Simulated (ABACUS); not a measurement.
## Band-structure run, with input and output: InAs (part 2 of 2)

Continued. System: InAs (F-43m, 2 atoms in the cell). Method: Kohn-Sham DFT of a periodic cell, PW91, PseudoDojo NC SR 0.5 PBE standard, no spin polarisation (ABACUS 3.10.1); cutoff 1142.88 eV, fermi-dirac of 0.05 eV. The structure derives from an entry of the Crystallography Open Database. It belongs to a series of runs on one base structure; here: bands on the converged density.

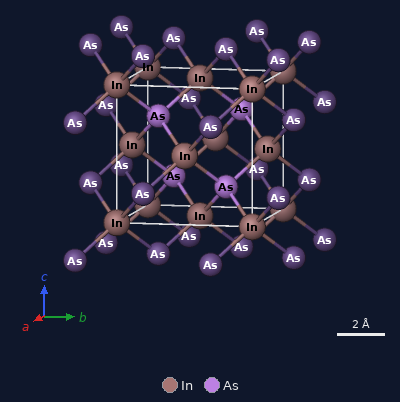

The input geometry (ball-and-stick view of the cell 4 times as large as that of the calculation, set on its symmetry axes, seen slightly off an axis; neighbours outside the cell are drawn fainter).

**The program's output, continued**
```
 Density error is 0.00000000000
                          Error Threshold = 1.00000000000e-07
----------------------------------------------------------
     Energy           Rydberg                 eV
----------------------------------------------------------
 E_KohnSham     -345.3925705049      -4699.3070057339
 E_KS(sigma->0) -345.3923757830      -4699.3043564055
 E_Harris       -345.3925705049      -4699.3070057339
 E_band         -22.4758460533       -305.7995736953
 E_one_elec     -176.2582697114      -2398.1167876957
 E_Hartree      104.6172092079       1423.3901540848
 E_xc           -87.9612901489       -1196.7747494561
 E_Ewald        -185.7898304086      -2527.8003240101
 E_entropy(-TS) -0.0003894440        -0.0052986570
 E_descf        0.0000000000         0.0000000000
 E_exx          0.0000000000         0.0000000000
 E_Fermi        0.6010705633         8.1779845608
----------------------------------------------------------

 charge density convergence is achieved
 final etot is -4699.3070057 eV
 EFERMI = 8.1779845608 eV

 STATE ENERGY(eV) AND OCCUPATIONS    NSPIN == 1
 1/26 kpoint (Cartesian) = 0.0000 0.0000 0.0000 (4909 pws)
       1       -26.8925      0.0196078
       2       -26.8925      0.0196078
       3       -26.8925      0.0196078
       4       -26.8837      0.0196078
       5       -26.8837      0.0196078
       6       -6.35612      0.0196078
       7       -6.35612      0.0196078
       8       -6.35612      0.0196078
       9       -6.23047      0.0196078
      10       -6.23047      0.0196078
      11       -3.79990      0.0196078
      12        7.88925      0.0195471
      13        8.11672      0.0151568
      14        8.11672      0.0151568
      15        8.11672      0.0151568
      16        12.0369    5.95050e-36
      17        12.0369    5.95050e-36
      18        12.0369    5.95050e-36
      19        15.6414    2.92162e-67
      20        17.8903    8.54827e-87
      21        17.8903    8.54826e-87
      22        18.6330        0.00000
      23        18.6330        0.00000
      24        18.6330        0.00000

 2/26 kpoint (Cartesian) = 0.0000 0.016567 0.0000 (4865 pws)
       1       -26.8925      0.0196078
       2       -26.8925      0.0196078
       3       -26.8925      0.0196078
       4       -26.8837      0.0196078
       5       -26.8837      0.0196078
       6       -6.36180      0.0196078
       7       -6.35418      0.0196078
       8       -6.35418      0.0196078
       9       -6.23116      0.0196078
      10       -6.22992      0.0196078
      11       -3.76478      0.0196078
      12        7.24114      0.0196078
      13        8.01546      0.0188763
      14        8.01546      0.0188763
      15        8.76540    1.54962e-07
      16        11.8953    1.01041e-34
      17        12.1757    3.70717e-37
      18        12.1757    3.70717e-37
      19        15.8610    3.62173e-69
      20        17.1934    9.67038e-81
      21        17.9187    4.84836e-87
      22        18.7127        0.00000
      23        18.7127        0.00000
      24        19.1671        0.00000

 3/26 kpoint (Cartesian) = 0.0000 0.033135 0.0000 (4817 pws)
       1       -26.8926      0.0196078
       2       -26.8925      0.0196078
       3       -26.8925      0.0196078
       4       -26.8837      0.0196078
       5       -26.8837      0.0196078
       6       -6.37776      0.0196078
       7       -6.34854      0.0196078
       8       -6.34854      0.0196078
       9       -6.23334      0.0196078
      10       -6.22833      0.0196078
      11       -3.66098      0.0196078
      12        6.50304      0.0196078
      13        7.75208      0.0196039
      14        7.75208      0.0196039
      15        9.49304    7.41322e-14
      16        11.5538    9.33696e-32
      17        12.5514    2.02140e-40
      18        12.5514    2.02140e-40
      19        16.1702    7.46450e-72
      20        16.5411    4.48390e-75
      21        18.0035    8.88974e-88
      22        18.9518        0.00000
      23        18.9518        0.00000
      24        19.6824        0.00000

 4/26 kpoint (Cartesian) = 0.0000 0.049702 0.0000 (4829 pws)
       1       -26.8926      0.0196078
       2       -26.8924      0.0196078
       3       -26.8924      0.0196078
       4       -26.8837      0.0196078
       5       -26.8836      0.0196078
       6       -6.40124      0.0196078
       7       -6.33969      0.0196078
       8       -6.33969      0.0196078
       9       -6.23706      0.0196078
      10       -6.22586      0.0196078
      11       -3.49293      0.0196078
      12        5.77836      0.0196078
      13        7.40438      0.0196078
      14        7.40438      0.0196078
      15        10.1531    1.37117e-19
      16        11.1449    3.32523e-28
      17        13.0857    4.61783e-45
      18        13.0857    4.61783e-45
      19        15.4461    1.45335e-65
      20        17.2939    1.29686e-81
      21        18.1439    5.36544e-89
      22        19.3496        0.00000
      23        19.3496        0.00000
      24        20.1010        0.00000

 5/26 kpoint (Cartesian) = 0.0000 0.066269 0.0000 (4829 pws)
       1       -26.8927      0.0196078
       2       -26.8923      0.0196078
       3       -26.8923      0.0196078
       4       -26.8838      0.0196078
       5       -26.8835      0.0196078
       6       -6.42887      0.0196078
       7       -6.32842      0.0196078
       8       -6.32842      0.0196078
       9       -6.24216      0.0196078
      10       -6.22275      0.0196078
      11       -3.26767      0.0196078
      12        5.07350      0.0196078
      13        7.03523      0.0196078
      14        7.03523      0.0196078
      15        10.6278    1.03176e-23
      16        10.7728    5.67788e-25
      17        13.7156    1.55944e-50
      18        13.7156    1.55944e-50
      19        14.9524    2.82469e-61
      20        18.2238        0.00000
      21        18.3379        0.00000
      22        19.9041        0.00000
      23        19.9041        0.00000
      24        20.5653        0.00000

 6/26 kpoint (Cartesian) = 0.0000 0.082836 0.0000 (4833 pws)
       1       -26.8927      0.0196078
       2       -26.8923      0.0196078
       3       -26.8923      0.0196078
       4       -26.8838      0.0196078
       5       -26.8835      0.0196078
       6       -6.45743      0.0196078
       7       -6.31576      0.0196078
       8       -6.31576      0.0196078
       9       -6.24818      0.0196078
      10       -6.21929      0.0196078
      11       -2.99519      0.0196078
      12        4.39553      0.0196078
      13        6.68407      0.0196078
      14        6.68407      0.0196078
      15        10.3833    1.37134e-21
      16        10.8939    5.03501e-26
      17        14.4020    1.70389e-56
      18        14.4020    1.70389e-56
      19        14.8674    1.54474e-60
      20        18.5819        0.00000
      21        19.1912        0.00000
      22        20.6103        0.00000
      23        20.6103        0.00000
      24        21.1522        0.00000

[... levels at 20 further k points ...]

 --------------------------------------------
 !FINAL_ETOT_IS -4699.307005733941 eV
 --------------------------------------------

 Output bands in file: OUT.InAs/BANDS_1.dat
```

**Standard output**
```
ABACUS v3.10.1

               Atomic-orbital Based Ab-initio Computation at UStc

 dft_functional readin is: GGA_X_PW91+GGA_C_PW91
 dft_functional in pseudopot file is: PBE
 Please make sure this is what you need
 dft_functional readin is: GGA_X_PW91+GGA_C_PW91
 dft_functional in pseudopot file is: PBE
 Please make sure this is what you need

%%%%%%%%%%%%%%%%%%%%%%%%%%%%%%%%%%%%%%%%%%%%%%%%%%%%%%%%%%%%%%%%%%%%%%%%%%%%%%%%%%%%%%%%%%%%%%%%%%%%%%%%%
 Warning: the number of valence electrons in pseudopotential > 3 for In: [Kr] 4d10 5s2 5p1
 Warning: the number of valence electrons in pseudopotential > 5 for As: [Ar] 3d10 4s2 4p3
 Pseudopotentials with additional electrons can yield (more) accurate outcomes, but may be less efficient.
 If you're confident that your chosen pseudopotential is appropriate, you can safely ignore this warning.
%%%%%%%%%%%%%%%%%%%%%%%%%%%%%%%%%%%%%%%%%%%%%%%%%%%%%%%%%%%%%%%%%%%%%%%%%%%%%%%%%%%%%%%%%%%%%%%%%%%%%%%%%

 UNIFORM GRID DIM        : 48 * 48 * 48
 UNIFORM GRID DIM(BIG)   : 48 * 48 * 48
func,idGGA_X_PW91 109
func,idGGA_C_PW91 134
 ---------------------------------------------------------
 ---------------------------------------------------------
 SPIN    KPOINTS         PROCESSORS  THREADS
 1       102             4           4
 ---------------------------------------------------------
 Use plane wave basis
 ---------------------------------------------------------
 ELEMENT NATOM       XC
 In      1
 As      1
 ---------------------------------------------------------
 Initial plane wave basis and FFT box
 ---------------------------------------------------------
 -------------------------------------------
 NONSELF-CONSISTENT :
 -------------------------------------------
 START CHARGE      : file
 ITER       ETOT/eV          EDIFF/eV         DRHO
 DA1     -4.69930701e+03   0.00000000e+00   0.0000e+00
```

The run was set up as follows.

**Input file**
```
INPUT_PARAMETERS
suffix              InAs
calculation         nscf
basis_type          pw
pseudo_dir          ./
symmetry            -1
dft_functional      GGA_X_PW91+GGA_C_PW91
ecutwfc             84.0
pseudo_rcut         10
nspin               1
nbands              24
ks_solver           dav
smearing_method     fd
smearing_sigma      0.00367493
scf_thr             1e-08
scf_nmax            100
mixing_type         broyden
mixing_beta         0.7
init_chg            file
pw_diag_thr         1e-07
out_band            1
kpar                4
```

**File STRU**
```
ATOMIC_SPECIES
In 114.8180 In.upf
As 74.9216 As.upf

LATTICE_CONSTANT
1.8897261246

LATTICE_VECTORS
0.0000000000 3.0180000000 3.0180000000
3.0180000000 0.0000000000 3.0180000000
3.0180000000 3.0180000000 0.0000000000

ATOMIC_POSITIONS
Direct

In
0.0
1
0.0000000000 0.0000000000 0.0000000000 1 1 1

As
0.0
1
0.7500000000 0.7500000000 0.7500000000 1 1 1
```

**File KPT**
```
K_POINTS
12
Line
0.00000000 0.00000000 0.00000000 10 // G
0.50000000 0.00000000 0.50000000 10 // X
0.50000000 0.25000000 0.75000000 10 // W
0.37500000 0.37500000 0.75000000 10 // K
0.00000000 0.00000000 0.00000000 10 // G
0.50000000 0.50000000 0.50000000 10 // L
0.62500000 0.25000000 0.62500000 10 // U
0.50000000 0.25000000 0.75000000 10 // W
0.50000000 0.50000000 0.50000000 10 // L
0.37500000 0.37500000 0.75000000 1 // K
0.62500000 0.25000000 0.62500000 10 // U
0.50000000 0.00000000 0.50000000 1 // X
```

Launched with:
```bash
OMP_NUM_THREADS=1 mpirun -np 4 abacus > log
```

**Results in brief**

| quantity | value |
| --- | --- |
| outcome | converged |
| space group (tolerance 0.01 Å) | F-43m (216) |
| electrons treated | 28 |
| Fermi energy of the self-consistent step | 8.153 eV |
| hardware | 4 threads of AMD EPYC (Zen 5), 16 GiB of memory available, shared host |
